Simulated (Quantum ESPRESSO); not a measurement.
**TiSe2: band-structure run (part 1 of 2)**

The run: band-structure run of TiSe2 (P-3m1, 3 atoms in the cell). Method and program: Kohn-Sham DFT of a periodic cell, LDA, PseudoDojo 0.4.1 SR LDA standard, no spin polarisation (Quantum ESPRESSO 7.5).

The structure derives from an entry of the Crystallography Open Database.

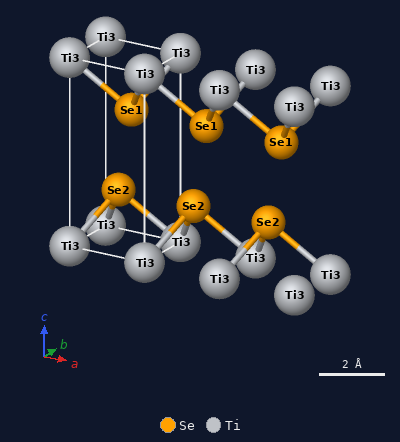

The structure as given in the input (ball-and-stick view of the cell of the calculation, repeated 3 × 1 × 1, seen slightly off an axis; atoms are numbered from 1 in the order of the input).

Results in brief:

| quantity | value |
| --- | --- |
| outcome | converged |
| space group (tolerance 0.01 Å) | P-3m1 (164) |
| electrons treated | 44 |
| free energy | −8213.3227 eV |
| Fermi energy | 9.744 eV |
| gap on the k-point mesh | none (metallic) |
| pressure | −4.77 GPa |
| largest force (length of the vector) | 0.281 eV/Å |
| hardware | 1 thread of Arm Neoverse V2, 24 GiB of memory available, shared host |
| wall time | 3.3 min |
| peak memory | 0.21 GiB |

Input:
```
&CONTROL
  calculation = 'scf'
  prefix = 'pwscf'
  outdir = './tmp'
  pseudo_dir = './pseudo'
  tprnfor = .true.
  tstress = .true.
  disk_io = 'low'
/
&SYSTEM
  ibrav = 0
  nat = 3
  ntyp = 2
  ecutwfc = 86
  nbnd = 31
  occupations = 'smearing'
  smearing = 'fd'
  degauss = 0.00367493
/
&ELECTRONS
  conv_thr = 6d-10
  electron_maxstep = 120
  mixing_beta = 0.5
/
ATOMIC_SPECIES
Se    78.9710 Se.upf
Ti    47.8670 Ti.upf
CELL_PARAMETERS bohr
   6.6820715767    0.0000000000    0.0000000000
  -3.3410357883    5.7868437353    0.0000000000
   0.0000000000    0.0000000000   11.3459156523
ATOMIC_POSITIONS bohr
Se     3.3410357887    1.9289479116    8.4504379778
Se    -0.0000000003    3.8578958238    2.8954776745
Ti     0.0000000000    0.0000000000    0.0000000000
K_POINTS automatic
9 9 5 0 0 0
```

File bands.in:
```
&CONTROL
  calculation = 'bands'
  prefix = 'pwscf'
  outdir = './tmp'
  pseudo_dir = './pseudo'
  disk_io = 'low'
  verbosity = 'high'
/
&SYSTEM
  ibrav = 0
  nat = 3
  ntyp = 2
  ecutwfc = 86
  nbnd = 31
  occupations = 'smearing'
  smearing = 'fd'
  degauss = 0.00367493
/
&ELECTRONS
  conv_thr = 1d-08
  electron_maxstep = 120
  mixing_beta = 0.5
  diago_full_acc = .true.
/
ATOMIC_SPECIES
Se    78.9710 Se.upf
Ti    47.8670 Ti.upf
CELL_PARAMETERS bohr
   6.6820715767    0.0000000000    0.0000000000
  -3.3410357883    5.7868437353    0.0000000000
   0.0000000000    0.0000000000   11.3459156523
ATOMIC_POSITIONS bohr
Se     3.3410357887    1.9289479116    8.4504379778
Se    -0.0000000003    3.8578958238    2.8954776745
Ti     0.0000000000    0.0000000000    0.0000000000
K_POINTS crystal
60
 0.0000000000  0.0000000000  0.0000000000 1
 0.0625000000  0.0000000000  0.0000000000 1
 0.1250000000  0.0000000000  0.0000000000 1
 0.1875000000  0.0000000000  0.0000000000 1
 0.2500000000  0.0000000000  0.0000000000 1
 0.3125000000  0.0000000000  0.0000000000 1
 0.3750000000  0.0000000000  0.0000000000 1
 0.4375000000  0.0000000000  0.0000000000 1
 0.5000000000  0.0000000000  0.0000000000 1
 0.4583333333  0.0833333333  0.0000000000 1
 0.4166666667  0.1666666667  0.0000000000 1
 0.3750000000  0.2500000000  0.0000000000 1
 0.3333333333  0.3333333333  0.0000000000 1
 0.2962962963  0.2962962963  0.0000000000 1
 0.2592592593  0.2592592593  0.0000000000 1
 0.2222222222  0.2222222222  0.0000000000 1
 0.1851851852  0.1851851852  0.0000000000 1
 0.1481481481  0.1481481481  0.0000000000 1
 0.1111111111  0.1111111111  0.0000000000 1
 0.0740740741  0.0740740741  0.0000000000 1
 0.0370370370  0.0370370370  0.0000000000 1
 0.0000000000  0.0000000000  0.0000000000 1
 0.0000000000  0.0000000000  0.1250000000 1
 0.0000000000  0.0000000000  0.2500000000 1
 0.0000000000  0.0000000000  0.3750000000 1
 0.0000000000  0.0000000000  0.5000000000 1
 0.0625000000  0.0000000000  0.5000000000 1
 0.1250000000  0.0000000000  0.5000000000 1
 0.1875000000  0.0000000000  0.5000000000 1
 0.2500000000  0.0000000000  0.5000000000 1
 0.3125000000  0.0000000000  0.5000000000 1
 0.3750000000  0.0000000000  0.5000000000 1
 0.4375000000  0.0000000000  0.5000000000 1
 0.5000000000  0.0000000000  0.5000000000 1
 0.4666666667  0.0666666667  0.5000000000 1
 0.4333333333  0.1333333333  0.5000000000 1
 0.4000000000  0.2000000000  0.5000000000 1
 0.3666666667  0.2666666667  0.5000000000 1
 0.3333333333  0.3333333333  0.5000000000 1
 0.3030303030  0.3030303030  0.5000000000 1
 0.2727272727  0.2727272727  0.5000000000 1
 0.2424242424  0.2424242424  0.5000000000 1
 0.2121212121  0.2121212121  0.5000000000 1
 0.1818181818  0.1818181818  0.5000000000 1
 0.1515151515  0.1515151515  0.5000000000 1
 0.1212121212  0.1212121212  0.5000000000 1
 0.0909090909  0.0909090909  0.5000000000 1
 0.0606060606  0.0606060606  0.5000000000 1
 0.0303030303  0.0303030303  0.5000000000 1
 0.0000000000  0.0000000000  0.5000000000 1
 0.5000000000  0.0000000000  0.5000000000 1
 0.5000000000  0.0000000000  0.3750000000 1
 0.5000000000  0.0000000000  0.2500000000 1
 0.5000000000  0.0000000000  0.1250000000 1
 0.5000000000  0.0000000000  0.0000000000 1
 0.3333333333  0.3333333333  0.0000000000 1
 0.3333333333  0.3333333333  0.1250000000 1
 0.3333333333  0.3333333333  0.2500000000 1
 0.3333333333  0.3333333333  0.3750000000 1
 0.3333333333  0.3333333333  0.5000000000 1
```

Launch command:
```bash
OMP_NUM_THREADS=1 pw.x -in pw.in > pw.out
OMP_NUM_THREADS=1 pw.x -in bands.in > bands.out
```

What the program printed:
```
This program is part of the open-source Quantum ESPRESSO suite
     for quantum simulation of materials; please cite
         "P. Giannozzi et al., J. Phys.:Condens. Matter 21 395502 (2009);
         "P. Giannozzi et al., J. Phys.:Condens. Matter 29 465901 (2017);
         "P. Giannozzi et al., J. Chem. Phys. 152 154105 (2020);
          URL
     in publications or presentations arising from this work. More details at

     Message from routine setup:
     using ibrav=0 with symmetry is DISCOURAGED, use correct ibrav instead

     G-vector sticks info
     --------------------
     sticks:   dense  smooth     PW     G-vecs:    dense   smooth      PW
     Sum        1057    1057    301                47203    47203    7307

     Using Slab Decomposition

     bravais-lattice index     =            0
     lattice parameter (alat)  =       6.6821  a.u.
     unit-cell volume          =     438.7250 (a.u.)^3
     number of atoms/cell      =            3
     number of atomic types    =            2
     number of electrons       =        44.00
     number of Kohn-Sham states=           31
     kinetic-energy cutoff     =      86.0000  Ry
     charge density cutoff     =     344.0000  Ry
     scf convergence threshold =      6.0E-10
     mixing beta               =       0.5000
     number of iterations used =            8  plain     mixing
     Exchange-correlation= SLA  PW   NOGX NOGC
                           (   1   4   0   0   0   0   0)

     celldm(1)=   6.682072  celldm(2)=   0.000000  celldm(3)=   0.000000
     celldm(4)=   0.000000  celldm(5)=   0.000000  celldm(6)=   0.000000

     crystal axes: (cart. coord. in units of alat)
               a(1) = (   1.000000   0.000000   0.000000 )
               a(2) = (  -0.500000   0.866025   0.000000 )
               a(3) = (   0.000000   0.000000   1.697964 )

     reciprocal axes: (cart. coord. in units 2 pi/alat)
               b(1) = (  1.000000  0.577350 -0.000000 )
               b(2) = (  0.000000  1.154701  0.000000 )
               b(3) = (  0.000000 -0.000000  0.588941 )

     PseudoPot. # 1 for Se read from file:
     Se.upf
     Pseudo is Norm-conserving + core correction, Zval = 16.0
     Generated using ONCVPSP code by D. R. Hamann
     Using radial grid of 1198 points,  6 beta functions with:
                l(1) =   0
                l(2) =   0
                l(3) =   1
                l(4) =   1
                l(5) =   2
                l(6) =   2

     PseudoPot. # 2 for Ti read from file:
     Ti.upf
     Pseudo is Norm-conserving + core correction, Zval = 12.0
     Generated using ONCVPSP code by D. R. Hamann
     Using radial grid of 1568 points,  6 beta functions with:
                l(1) =   0
                l(2) =   0
                l(3) =   1
                l(4) =   1
                l(5) =   2
                l(6) =   2

     atomic species   valence    mass     pseudopotential
     Se               16.00    78.97100     Se( 1.00)
     Ti               12.00    47.86700     Ti( 1.00)

     12 Sym. Ops., with inversion, found

   Cartesian axes

     site n.     atom                  positions (alat units)
         1        Se     tau(   1) = (   0.5000000   0.2886751   1.2646434  )
         2        Se     tau(   2) = (  -0.0000000   0.5773503   0.4333204  )
         3        Ti     tau(   3) = (   0.0000000   0.0000000   0.0000000  )

     number of k points=    50  Fermi-Dirac smearing, width (Ry)=  0.0037
                       cart. coord. in units 2pi/alat
        k(    1) = (   0.0000000   0.0000000   0.0000000), wk =   0.0049383
        k(    2) = (   0.0000000   0.0000000   0.1177881), wk =   0.0098765
        k(    3) = (   0.0000000   0.0000000   0.2355763), wk =   0.0098765
        k(    4) = (   0.0000000   0.1283001   0.0000000), wk =   0.0296296
        k(    5) = (   0.0000000   0.1283001   0.1177881), wk =   0.0296296
        k(    6) = (   0.0000000   0.1283001   0.2355763), wk =   0.0296296
        k(    7) = (   0.0000000   0.2566001   0.0000000), wk =   0.0296296
        k(    8) = (   0.0000000   0.2566001   0.1177881), wk =   0.0296296
        k(    9) = (   0.0000000   0.2566001   0.2355763), wk =   0.0296296
        k(   10) = (   0.0000000   0.3849002   0.0000000), wk =   0.0296296
        k(   11) = (   0.0000000   0.3849002   0.1177881), wk =   0.0296296
        k(   12) = (   0.0000000   0.3849002   0.2355763), wk =   0.0296296
        k(   13) = (   0.0000000   0.5132002   0.0000000), wk =   0.0296296
        k(   14) = (   0.0000000   0.5132002   0.1177881), wk =   0.0296296
        k(   15) = (   0.0000000   0.5132002   0.2355763), wk =   0.0296296
        k(   16) = (   0.1111111   0.1924501   0.0000000), wk =   0.0296296
        k(   17) = (   0.1111111   0.1924501   0.1177881), wk =   0.0592593
        k(   18) = (   0.1111111   0.1924501   0.2355763), wk =   0.0592593
        k(   19) = (   0.1111111   0.3207501   0.0000000), wk =   0.0592593
        k(   20) = (   0.1111111   0.3207501   0.1177881), wk =   0.0592593
        k(   21) = (   0.1111111   0.3207501   0.2355763), wk =   0.0592593
        k(   22) = (   0.1111111   0.4490502   0.0000000), wk =   0.0592593
        k(   23) = (   0.1111111   0.4490502   0.1177881), wk =   0.0592593
        k(   24) = (   0.1111111   0.4490502   0.2355763), wk =   0.0592593
        k(   25) = (   0.1111111   0.5773503   0.0000000), wk =   0.0296296
        k(   26) = (   0.1111111   0.5773503   0.1177881), wk =   0.0592593
        k(   27) = (   0.1111111   0.5773503   0.2355763), wk =   0.0592593
        k(   28) = (   0.2222222   0.3849002   0.0000000), wk =   0.0296296
        k(   29) = (   0.2222222   0.3849002   0.1177881), wk =   0.0592593
        k(   30) = (   0.2222222   0.3849002   0.2355763), wk =   0.0592593
        k(   31) = (   0.2222222   0.5132002   0.0000000), wk =   0.0592593
        k(   32) = (   0.2222222   0.5132002   0.1177881), wk =   0.0592593
        k(   33) = (   0.2222222   0.5132002   0.2355763), wk =   0.0592593
        k(   34) = (   0.3333333   0.5773503   0.0000000), wk =   0.0098765
        k(   35) = (   0.3333333   0.5773503   0.1177881), wk =   0.0197531
        k(   36) = (   0.3333333   0.5773503   0.2355763), wk =   0.0197531
        k(   37) = (   0.0000000   0.1283001  -0.1177881), wk =   0.0296296
        k(   38) = (   0.0000000   0.1283001  -0.2355763), wk =   0.0296296
        k(   39) = (   0.0000000   0.2566001  -0.1177881), wk =   0.0296296
        k(   40) = (   0.0000000   0.2566001  -0.2355763), wk =   0.0296296
        k(   41) = (   0.0000000   0.3849002  -0.1177881), wk =   0.0296296
        k(   42) = (   0.0000000   0.3849002  -0.2355763), wk =   0.0296296
        k(   43) = (   0.0000000   0.5132002  -0.1177881), wk =   0.0296296
        k(   44) = (   0.0000000   0.5132002  -0.2355763), wk =   0.0296296
        k(   45) = (  -0.1111111   0.3207501  -0.1177881), wk =   0.0592593
        k(   46) = (  -0.1111111   0.3207501  -0.2355763), wk =   0.0592593
        k(   47) = (  -0.1111111   0.4490502  -0.1177881), wk =   0.0592593
        k(   48) = (  -0.1111111   0.4490502  -0.2355763), wk =   0.0592593
        k(   49) = (  -0.2222222   0.5132002  -0.1177881), wk =   0.0592593
        k(   50) = (  -0.2222222   0.5132002  -0.2355763), wk =   0.0592593

     Dense  grid:    47203 G-vectors     FFT dimensions: (  40,  40,  72)

     Initial potential from superposition of free atoms

     starting charge      43.9985, renormalised to      44.0000
     Starting wfcs are   28 randomized atomic wfcs +    3 random wfcs

     Self-consistent Calculation

     iteration #  1     ecut=    86.00 Ry     beta= 0.50
     Davidson diagonalization with overlap
     ethr =  1.00E-02,  avg # of iterations =  5.8

     Threshold (ethr) on eigenvalues was too large:
     Diagonalizing with lowered threshold

     Davidson diagonalization with overlap
     ethr =  2.45E-04,  avg # of iterations =  3.4

     total energy              =    -603.63470636 Ry
     estimated scf accuracy    <       0.11292445 Ry

     iteration #  2     ecut=    86.00 Ry     beta= 0.50
     Davidson diagonalization with overlap
     ethr =  2.57E-04,  avg # of iterations =  2.5

     total energy              =    -603.60133746 Ry
     estimated scf accuracy    <       0.37433467 Ry

     iteration #  3     ecut=    86.00 Ry     beta= 0.50
     Davidson diagonalization with overlap
     ethr =  2.57E-04,  avg # of iterations =  2.3

     total energy              =    -603.66108286 Ry
     estimated scf accuracy    <       0.09326265 Ry

     iteration #  4     ecut=    86.00 Ry     beta= 0.50
     Davidson diagonalization with overlap
     ethr =  2.12E-04,  avg # of iterations =  1.0

     total energy              =    -603.66773458 Ry
     estimated scf accuracy    <       0.00251725 Ry

     iteration #  5     ecut=    86.00 Ry     beta= 0.50
     Davidson diagonalization with overlap
     ethr =  5.72E-06,  avg # of iterations =  5.5

     total energy              =    -603.66805820 Ry
     estimated scf accuracy    <       0.00023550 Ry

     iteration #  6     ecut=    86.00 Ry     beta= 0.50
     Davidson diagonalization with overlap
     ethr =  5.35E-07,  avg # of iterations =  1.3

     total energy              =    -603.66808580 Ry
     estimated scf accuracy    <       0.00000326 Ry

     iteration #  7     ecut=    86.00 Ry     beta= 0.50
     Davidson diagonalization with overlap
     ethr =  7.40E-09,  avg # of iterations =  2.7

     total energy              =    -603.66808618 Ry
     estimated scf accuracy    <       0.00000062 Ry

     iteration #  8     ecut=    86.00 Ry     beta= 0.50
     Davidson diagonalization with overlap
     ethr =  1.42E-09,  avg # of iterations =  1.9

     total energy              =    -603.66808628 Ry
     estimated scf accuracy    <       0.00000004 Ry

     iteration #  9     ecut=    86.00 Ry     beta= 0.50
     Davidson diagonalization with overlap
     ethr =  8.53E-11,  avg # of iterations =  2.6

     End of self-consistent calculation

          k = 0.0000 0.0000 0.0000 (  5829 PWs)   bands (ev):

   -47.2224 -37.7063 -37.7063 -37.7061 -37.7061 -37.6938 -37.6938 -37.6932
   -37.6932 -37.6858 -37.6854 -23.7689 -23.7540 -23.7540  -4.2143  -2.7895
     4.4173   7.4776   7.4776   9.9850  10.2015  10.2015  10.2662  10.2662
    10.3708  13.1096  13.1096  15.3618  15.3658  19.1794  19.1794

          k = 0.0000 0.0000 0.1178 (  5829 PWs)   bands (ev):

   -47.2224 -37.7065 -37.7065 -37.7060 -37.7060 -37.6938 -37.6938 -37.6932
   -37.6932 -37.6858 -37.6854 -23.7689 -23.7540 -23.7540  -4.1201  -2.9471
     4.7896   7.4963   7.4963   8.9468  10.1764  10.1764  10.2068  10.2068
    10.7829  13.2245  13.2245  15.4952  16.0105  19.1794  19.1794

          k = 0.0000 0.0000 0.2356 (  5890 PWs)   bands (ev):

   -47.2224 -37.7066 -37.7066 -37.7059 -37.7059 -37.6937 -37.6937 -37.6933
   -37.6933 -37.6857 -37.6855 -23.7690 -23.7540 -23.7540  -3.8874  -3.2767
     5.7106   7.5279   7.5279   7.5367  10.0642  10.0642  10.1888  10.1888
    10.9433  13.4079  13.4079  15.7803  17.0168  19.1580  19.1581

          k = 0.0000 0.1283 0.0000 (  5887 PWs)   bands (ev):

   -47.2215 -37.7063 -37.7062 -37.7061 -37.7060 -37.6939 -37.6938 -37.6932
   -37.6931 -37.6857 -37.6853 -23.7665 -23.7649 -23.7565  -4.0823  -2.7464
     4.5959   7.1733   7.5158   8.9800   9.5200   9.9146  10.2510  10.7618
    10.8313  12.7853  13.0629  16.0854  16.2908  18.7719  19.7070

          k = 0.0000 0.1283 0.1178 (  5898 PWs)   bands (ev):

   -47.2215 -37.7064 -37.7062 -37.7060 -37.7059 -37.6938 -37.6938 -37.6933
   -37.6932 -37.6857 -37.6853 -23.7666 -23.7649 -23.7565  -3.9923  -2.8914
     4.9303   7.1684   7.5033   8.7559   9.2332   9.5509  10.3227  10.8604
    11.1538  12.8024  12.9635  16.2703  16.7547  18.5955  19.8064

          k = 0.0000 0.1283 0.2356 (  5887 PWs)   bands (ev):

   -47.2215 -37.7065 -37.7064 -37.7059 -37.7058 -37.6937 -37.6937 -37.6934
   -37.6933 -37.6856 -37.6854 -23.7666 -23.7649 -23.7565  -3.7652  -3.2049
     5.7866   6.8283   7.5404   8.2092   8.8183   9.4620  10.3372  10.8143
    11.3823  12.8098  13.1345  16.5494  17.6275  18.3697  19.1992

          k = 0.0000 0.2566 0.0000 (  5921 PWs)   bands (ev):

   -47.2193 -37.7063 -37.7059 -37.7058 -37.7055 -37.6940 -37.6939 -37.6933
   -37.6930 -37.6854 -37.6851 -23.7928 -23.7627 -23.7601  -3.7164  -2.6377
     5.1029   6.5461   7.3347   7.5861   8.9093   9.2757  10.0983  11.0496
    11.0924  12.8571  13.1097  16.8073  17.2605  18.5921  19.1553

          k = 0.0000 0.2566 0.1178 (  5916 PWs)   bands (ev):

   -47.2193 -37.7062 -37.7060 -37.7057 -37.7056 -37.6939 -37.6938 -37.6934
   -37.6931 -37.6854 -37.6851 -23.7928 -23.7627 -23.7601  -3.6458  -2.7386
     5.2492   6.6531   7.0954   7.5255   9.0215   9.3347  10.0289  11.1748
    11.4172  12.4160  12.8565  16.6028  17.0499  18.6444  19.3350

          k = 0.0000 0.2566 0.2356 (  5885 PWs)   bands (ev):

   -47.2193 -37.7061 -37.7061 -37.7059 -37.7054 -37.6938 -37.6937 -37.6935
   -37.6932 -37.6853 -37.6852 -23.7928 -23.7627 -23.7601  -3.4431  -2.9997
     5.7121   6.3844   7.3405   7.5442   8.6728   8.9764  10.1306  11.2052
    11.6826  12.1563  12.8471  16.5923  17.1880  18.3147  19.8908

          k = 0.0000 0.3849 0.0000 (  5919 PWs)   bands (ev):
```
